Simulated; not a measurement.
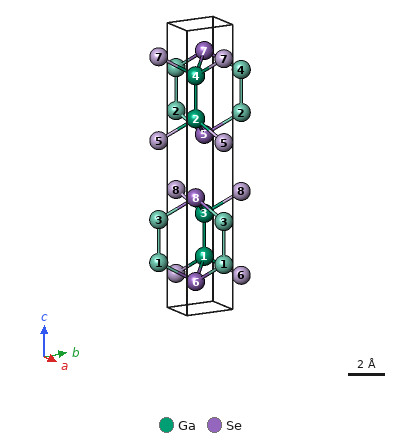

The structure (ball-and-stick view of the cell of the calculation, seen slightly off an axis; neighbours outside the cell are drawn fainter; atoms are numbered from 1 in the order of the input).

**Run report: GaSe, single-point calculation (part 1 of 2)**

The run: single-point calculation of GaSe (8 atoms in the cell). Method and program: DFT, PBE0, plane waves, PAW, no spin polarisation.

The structure derives from an entry of the Crystallography Open Database. The geometry comes from this level: r2scan-rvv10. Figures and captions count atoms from 1; the log counts them from 0 in places.

### Output
```
Warning: output.stress: scf.convergence.dr2_threshold = 1e-7 eV (the SCF's general default) is looser than the 8e-10 eV advised for a printed stress (1e-10 eV for each atom of the cell: 8). What an SCF threshold leaves in a stress goes as its square root, and in the free energy as the threshold itself, and one threshold admits the most on a small cell: of the crystals measured, under no hybrid functional and no lock of the moments, on runs that ended without the residual-converged pass, on stresses that held no estimate of that error, the worst erred by over 100 MPa in a component at 1e-7 eV an atom and by under 5 at 1e-10. Set scf.convergence.dr2_threshold to 8e-10 eV or tighter. The threshold is an SCF's pass mark: one that does not reach it within its budget of iterations ends unconverged, or closes short of it on a stop that the run arms, and scf.convergence.dr2_threshold's page says what that costs each kind of run
Warning: output.stress: scf.exx.energy_threshold = 1e-6 eV is looser than the 8e-8 eV advised for a stress under a hybrid functional (1e-8 eV for each atom of the cell: 8). Every SCF of the exchange loop can meet its threshold on dr2 while the loop round them stops early: no threshold on dr2 bounds what that leaves in the stress. Set scf.exx.energy_threshold to 8e-8 eV or tighter. The threshold is the loop's pass mark: a loop that does not reach it within its budget of cycles ends unconverged, and scf.exx.energy_threshold's page has the law
scf.n_extra_bands = 6 over 58 filled bands (N_el = 116.0): the run solves 64 bands
Engine: dft, x86_64-unknown-linux-gnu
Pseudopotentials: kind: paw
Pseudopotential: Ga, paw, valence charge 13, recommended cutoff 420 eV (normal), Ga.paw
Pseudopotential: Se, paw, valence charge 16, recommended cutoff 420 eV (normal), Se.paw
Functional definition: PBE0
  parameter a = 0.25
  parameter kappa = 0.804
  parameter beta = 0.06672455060314922
  exchange = (1 - a)*pbe_x(kappa = kappa, mu = beta*pi^2/3) + a*exact_x
  correlation = pbe_c(beta = beta)
davidson cushion auto → on  (no smearing: the cushion is to keep the highest requested band from converging to the state above it; pin scf.eigensolver.cushion to override)
Crystal: 8 atoms, lattice volume = 196.650 Å³
Basis set: ecut = 420 eV, 3893 PW (Γ), exchange–correlation on 54×54×216 points (8 copies of the dense FFT grid, shifted against one another)
Bands: 64, of which v1, the nominal top of the filled ones, is band 58 counted from 1 (57 counted from 0)
Symmetry: 24 space group operations
Space group: P63/mmc (ITA 194), of the structure as read, at distance tolerance 5.8e-5 Å
k-points: 14 of 72
Non-local potential: Ga, projectors of the file, l = 0: 2, l = 1: 2, l = 2: 3, l = 3: 1
Non-local potential: Se, projectors of the file, l = 0: 2, l = 1: 2, l = 2: 3, l = 3: 1
PAW form: soft (Blöchl's): semilocal exchange-correlation on the pseudo side does not see the compensation charge
PAW frozen core: Ga, regenerated for the run's functional, and the local potential with it (the file was generated under x = pbe(κ = 0.804, μ = 0.2195149727645171), c = pbe(β = 0.06672455060314922))
PAW frozen core: Se, regenerated for the run's functional, and the local potential with it (the file was generated under x = pbe(κ = 0.804, μ = 0.2195149727645171), c = pbe(β = 0.06672455060314922))
PAW one-centre angular grid: Ga, 590 points (default); XC on 64 Gauss nodes
PAW one-centre angular grid: Se, 590 points (default); XC on 64 Gauss nodes
Initial density: superposition of atomic densities (neutral atoms: chi_scale 0, normalization atom), corrected by the library's trained network
Initial wavefunctions: pseudopotential atomic-orbital guess
Functional: x = pbe(κ = 0.804, μ = 0.2195149727645171), c = pbe(β = 0.06672455060314922), warm-up for x = 0.75 pbe(κ = 0.804, μ = 0.2195149727645171) + 0.25 exact, c = pbe(β = 0.06672455060314922)
SCF iter   1: F=—  HF=-37012.989214 eV  |F-HF|=—  |Δ(HF+E_count)|=         —  Δρ=1.33e-3  dr2=2.90e-3  ethr=1.77e-3  ⟨swp⟩=6.9  Hψ=3565  notcnv=0
preconditioner: auto → none  [insulator: Δε(μ)=0.989 eV  Ē_g=13.448 eV  n_scr=66 (ndim 8)  ℏωp=23.1 eV  f_vac=0.110]
SCF iter   2: F=—  HF=-37012.990453 eV  |F-HF|=—  |Δ(HF+E_count)|=   1.24e-3  Δρ=6.06e-4  dr2=1.53e-3  ethr=2.50e-6  ⟨swp⟩=4.4  Hψ=3373  notcnv=0
SCF iter   3: F=—  HF=-37012.990581 eV  |F-HF|=—  |Δ(HF+E_count)|=   1.28e-4  Δρ=3.94e-4  dr2=1.07e-3  ethr=1.32e-6  ⟨swp⟩=4.0  Hψ=2235  notcnv=0
iter 4 solved again at ethr=1.86e-8 eV; its pass at ethr=9.22e-7 eV (dr2=2.15e-5 eV) is discarded
SCF iter   4: F=-37012.990547 eV  HF=-37012.990492 eV  |F-HF|=5.48e-5  |Δ(HF+E_count)|=   8.86e-5  Δρ=1.64e-4  dr2=2.23e-5  ethr=1.86e-8  ⟨swp⟩=4.0  Hψ=4660  notcnv=0
SCF 1 stopped early in 4 iterations: F = -37012.990547 eV  dr2 = 2.23e-5
  greatest PAW one-centre occupation: 1.000 electrons in one spin orbital (limit 2), on the Se atom at site 7 (counted from 0), in its partial waves of l = 2
Initial density: handed on by an earlier stage of this run
Initial wavefunctions: those handed on with the density
Functional: x = 0.75 pbe(κ = 0.804, μ = 0.2195149727645171) + 0.25 exact, c = pbe(β = 0.06672455060314922)
Frozen-core exchange: fock
SCF iter   1: F=—  HF=-37021.145338 eV  |F-HF|=—  |Δ(HF+E_count)|=         —  Δρ=1.12e-2  dr2=1.16e-1  ethr=1.92e-7  ⟨swp⟩=7.9  Hψ=5017  notcnv=0
preconditioner: auto → none  [insulator: Δε(μ)=2.387 eV  Ē_g=16.769 eV  n_scr=66 (ndim 8)  ℏωp=23.1 eV  f_vac=0.107]
SCF iter   2: F=—  HF=-37021.084818 eV  |F-HF|=—  |Δ(HF+E_count)|=   6.05e-2  Δρ=2.77e-3  dr2=2.78e-2  ethr=1.92e-7  ⟨swp⟩=5.1  Hψ=4084  notcnv=0
SCF iter   3: F=—  HF=-37021.082369 eV  |F-HF|=—  |Δ(HF+E_count)|=   2.45e-3  Δρ=1.82e-3  dr2=1.50e-2  ethr=1.92e-7  ⟨swp⟩=5.3  Hψ=3914  notcnv=0
SCF iter   4: F=—  HF=-37021.132754 eV  |F-HF|=—  |Δ(HF+E_count)|=   5.04e-2  Δρ=2.57e-3  dr2=4.98e-3  ethr=1.92e-7  ⟨swp⟩=5.0  Hψ=3884  notcnv=0
SCF iter   5: F=—  HF=-37021.131514 eV  |F-HF|=—  |Δ(HF+E_count)|=   1.24e-3  Δρ=1.09e-3  dr2=1.46e-3  ethr=1.92e-7  ⟨swp⟩=4.0  Hψ=2972  notcnv=0
SCF iter   6: F=—  HF=-37021.131122 eV  |F-HF|=—  |Δ(HF+E_count)|=   3.92e-4  Δρ=1.91e-4  dr2=2.48e-4  ethr=1.92e-7  ⟨swp⟩=4.0  Hψ=3193  notcnv=0
SCF iter   7: F=—  HF=-37021.132727 eV  |F-HF|=—  |Δ(HF+E_count)|=   1.61e-3  Δρ=2.43e-4  dr2=2.03e-4  ethr=2.37e-8  ⟨swp⟩=5.0  Hψ=3259  notcnv=0
SCF iter   8: F=-37021.132671 eV  HF=-37021.132673 eV  |F-HF|=1.47e-6  |Δ(HF+E_count)|=   5.43e-5  Δρ=2.78e-5  dr2=8.62e-6  ethr=2.37e-8  ⟨swp⟩=4.0  Hψ=2911  notcnv=0
SCF 2 stopped early in 8 iterations: F = -37021.132671 eV  dr2 = 8.62e-6
  Residual-converged pass: ⟨swp⟩=3.7  Hψ=2820  notcnv=0  max |occ|·‖R‖ = 6.5e-6 eV (tolerance 6.7e-6 eV)  dr2=8.59e-6  dr2_onsite=6.60e-7  max |Δocc| = 0.0e0
  greatest PAW one-centre occupation: 1.000 electrons in one spin orbital (limit 2), on the Se atom at site 6 (counted from 0), in its partial waves of l = 2
hybrid outer 1: dexx = +6.042e-2 eV, tail = 3.58e-4 eV
Frozen-core exchange: fock
SCF iter   1: F=—  HF=-37021.132857 eV  |F-HF|=—  |Δ(HF+E_count)|=         —  Δρ=7.61e-5  dr2=2.84e-5  ethr=1.54e-6  ⟨swp⟩=3.0  Hψ=2027  notcnv=0
preconditioner: auto → none  [insulator: Δε(μ)=2.502 eV  Ē_g=16.641 eV  n_scr=66 (ndim 8)  ℏωp=23.1 eV  f_vac=0.109]
SCF iter   2: F=—  HF=-37021.132861 eV  |F-HF|=—  |Δ(HF+E_count)|=   4.49e-6  Δρ=3.51e-5  dr2=3.24e-6  ethr=1.83e-8  ⟨swp⟩=4.0  Hψ=3344  notcnv=0
SCF iter   3: F=—  HF=-37021.132870 eV  |F-HF|=—  |Δ(HF+E_count)|=   8.55e-6  Δρ=2.22e-5  dr2=9.36e-7  ethr=1.45e-9  ⟨swp⟩=4.2  Hψ=3278  notcnv=0
SCF iter   4: F=—  HF=-37021.132869 eV  |F-HF|=—  |Δ(HF+E_count)|=   2.20e-7  Δρ=3.92e-6  dr2=9.92e-8  ethr=6.53e-10  ⟨swp⟩=3.0  Hψ=2202  notcnv=0
SCF iter   5: F=—  HF=-37021.132870 eV  |F-HF|=—  |Δ(HF+E_count)|=   3.63e-7  Δρ=2.70e-6  dr2=1.90e-8  ethr=3.13e-11  ⟨swp⟩=4.9  Hψ=2992  notcnv=0
SCF iter   6: F=—  HF=-37021.132870 eV  |F-HF|=—  |Δ(HF+E_count)|=   9.15e-9  Δρ=1.03e-6  dr2=5.82e-9  ethr=1.12e-11  ⟨swp⟩=3.0  Hψ=2450  notcnv=0
SCF iter   7: F=-37021.132870 eV  HF=-37021.132870 eV  |F-HF|=1.62e-9  |Δ(HF+E_count)|=   2.75e-8  Δρ=7.81e-7  dr2=2.58e-9  ethr=2.31e-12 (applied; sched 1.05e-12)  ⟨swp⟩=4.9  Hψ=3089  notcnv=0  defer=4
SCF 3 converged in 7 iterations: F = -37021.132870 eV  dr2 = 2.58e-9
  Residual-converged pass: ⟨swp⟩=2.0  Hψ=1759  notcnv=0  max |occ|·‖R‖ = 8.5e-7 eV (tolerance 8.9e-7 eV)  dr2=2.58e-9  dr2_onsite=1.06e-10  max |Δocc| = 0.0e0
hybrid outer 2: dexx = +1.229e-5 eV, tail = 2.93e-7 eV, Δε = 3.51e-3 eV (about 1.51e-4 eV left of the loop's levels), ΔF = 1.48e-3 eV/Å (tail 8.32e-4)
Frozen-core exchange: fock
SCF iter   1: F=—  HF=-37021.132870 eV  |F-HF|=—  |Δ(HF+E_count)|=         —  Δρ=2.95e-6  dr2=9.73e-9  ethr=1.26e-9  ⟨swp⟩=3.9  Hψ=2078  notcnv=0
preconditioner: auto → none  [insulator: Δε(μ)=2.503 eV  Ē_g=16.641 eV  n_scr=66 (ndim 8)  ℏωp=23.1 eV  f_vac=0.110]
SCF iter   2: F=-37021.132870 eV  HF=-37021.132870 eV  |F-HF|=2.76e-10  |Δ(HF+E_count)|=   2.43e-9  Δρ=8.64e-7  dr2=1.86e-9  ethr=7.25e-12  ⟨swp⟩=4.0  Hψ=3627  notcnv=0
SCF 4 converged in 2 iterations: F = -37021.132870 eV  dr2 = 1.86e-9
  Residual-converged pass: ⟨swp⟩=2.0  Hψ=1730  notcnv=0  max |occ|·‖R‖ = 1.2e-6 eV (tolerance 1.2e-6 eV)  dr2=1.86e-9  dr2_onsite=1.21e-9  max |Δocc| = 0.0e0
```

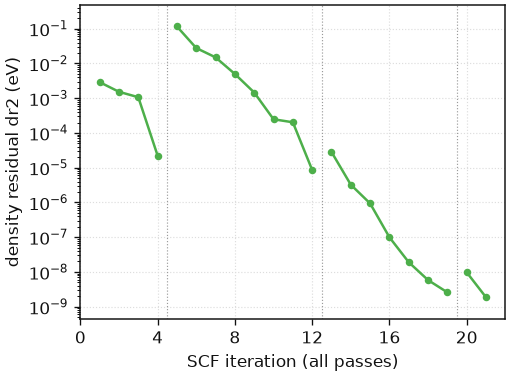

Convergence of the self-consistent field: density residual dr2 against the SCF iteration. The run starts with a semilocal functional; after that each stretch between dotted lines is one SCF of the hybrid functional between two exact rebuilds of the exchange operator by the outer loop. Early passes are stopped at a loose threshold. The passes take 4, 8, 7 and 2 iterations.

```
hybrid outer 3: dexx = +5.031e-9 eV, tail = 6.24e-9 eV, Δε = 1.54e-4 eV (about 4.26e-5 eV left of the loop's levels), ΔF = 4.06e-4 eV/Å (tail 3.49e-4)
NSCF: frozen V_eff on 6 k-points
hybrid SCF converged: 3 outer / 17 inner (+4 warm-up), last move |dexx| = 5.03e-9 eV, tail = 6.24e-9 eV
Stability not checked: this state was not tested for a lower state beside it, because the functional holds exact exchange (a hybrid, or Hartree-Fock), whose exchange loop this test does not read (fock_operator; see scf.lower_state_search)
Free energy (F): -37021.132870 eV
Frozen-core exchange: fock
Harris-Foulkes:  -37021.132870 eV  (|F-HF|=2.76e-10)
Internal energy: -37021.132870 eV  (E = F + TS)
E sigma→0 (E₀):  -37021.132870 eV
Fermi energy:    6.517180 eV
--- Per-component energies (eV) ---
  E_band       = -2242.173402
  E_kinetic    = 931.082142
  E_local      = -19034.467945  (includes V_loc(G=0)·N_el)
  E_nonlocal   = -678.681227
  E_hartree    = 9164.175368
  E_xc         = -532.137915
  E_vxc        = -480.645564  (∫ρ·V_xc dr)
  E_exx        = -513.642072  (= α·E_x^exact, valence–valence)
  E_paw        = -15255.732396  (= ΣΔE_a)
  E_vpaw       = -280.522963  (= ΣTr[D̂ρ^β])
  E_aug_tail   = -0.002839  (compensation charges beyond the density's cutoff)
  E_ewald      = -11097.589098
  E_core_change = -4.136889  (= ΣΔE_core)
  E_smearing   = -0.000000  (= −TS)
  E_closure    = 0.000001  (closes the sum)
  Σ components = -37021.132870   (vs F -37021.132870, Δ=0.00e0)
--- Forces (eV/Å), atoms counted from 1 ---
  atom   1  Ga    -0.00000000     0.00000000    -0.10990588
  atom   2  Ga     0.00000000    -0.00000000    -0.10990588
  atom   3  Ga    -0.00000000     0.00000000     0.10990588
  atom   4  Ga     0.00000000    -0.00000000     0.10990588
  atom   5  Se    -0.00000000     0.00000000     0.05454094
  atom   6  Se     0.00000000    -0.00000000     0.05454094
  atom   7  Se     0.00000000     0.00000000    -0.05454094
  atom   8  Se    -0.00000000    -0.00000000    -0.05454094
  max |Σ_I F_I| component: 2.78e-17 eV/Å
--- Stress (GPa, compression-positive) ---
        0.968467       0.000000       0.000000
        0.000000       0.968467       0.000000
        0.000000       0.000000       1.400997
  P = ⅓ Tr σ = 1.1126 GPa (11.126 kbar)
--- Band table (eV; the first three rows and the last of 14) ---
  k-point 0: bands = ["-45.0316", "-45.0316", "-45.0316", "-45.0316", "-45.0316", "-45.0316", "-45.0316", "-45.0316", "-44.9892", "-44.9892", "-44.9892", "-44.9892", "-44.9891", "-44.9891", "-44.9891", "-44.9891", "-44.9727", "-44.9727", "-44.9726", "-44.9726", "-11.3464", "-11.3462", "-11.2382", "-11.2382", "-11.2381", "-11.2381", "-11.1795", "-11.1795", "-11.1795", "-11.1795", "-11.1702", "-11.1702", "-11.1702", "-11.1702", "-11.0089", "-11.0089", "-11.0089", "-11.0089", "-10.9580", "-10.9576", "-9.1949", "-9.0089", "-8.9899", "-8.7817", "-1.3113", "-0.8913", "1.3732", "2.5688", "4.8689", "4.9369", "4.9369", "5.0504", "5.0504", "5.0793", "5.0793", "5.2004", "5.2004", "6.5172", "9.0201", "9.9292", "10.2355", "10.3546", "12.0738", "12.0738"]
  k-point 1: bands = ["-45.0316", "-45.0316", "-45.0316", "-45.0316", "-45.0316", "-45.0316", "-45.0316", "-45.0316", "-44.9892", "-44.9892", "-44.9892", "-44.9892", "-44.9891", "-44.9891", "-44.9891", "-44.9891", "-44.9727", "-44.9727", "-44.9726", "-44.9726", "-11.3463", "-11.3463", "-11.2381", "-11.2381", "-11.2381", "-11.2381", "-11.1795", "-11.1795", "-11.1795", "-11.1795", "-11.1702", "-11.1702", "-11.1702", "-11.1702", "-11.0089", "-11.0089", "-11.0089", "-11.0089", "-10.9578", "-10.9578", "-9.1398", "-9.1398", "-8.8480", "-8.8480", "-1.1258", "-1.1258", "1.9182", "1.9182", "4.9731", "4.9731", "4.9731", "4.9731", "5.1604", "5.1604", "5.1604", "5.1604", "5.6892", "5.6892", "9.5685", "9.5685", "10.2859", "10.2859", "12.1143", "12.1143"]
```

The PBE0 single point behind this (8 atoms in its input) took 3.7 min of wall time on 8 threads of Intel Xeon at 2.7 GHz, with a peak memory of 4.9 GiB. Command: `dft run input.yaml --threads 8 --pin off --max-ram 20275MiB --backend cpu --events-out ev --progress --plain --runs-dir out`. The host was shared with other jobs. The program was a development build.
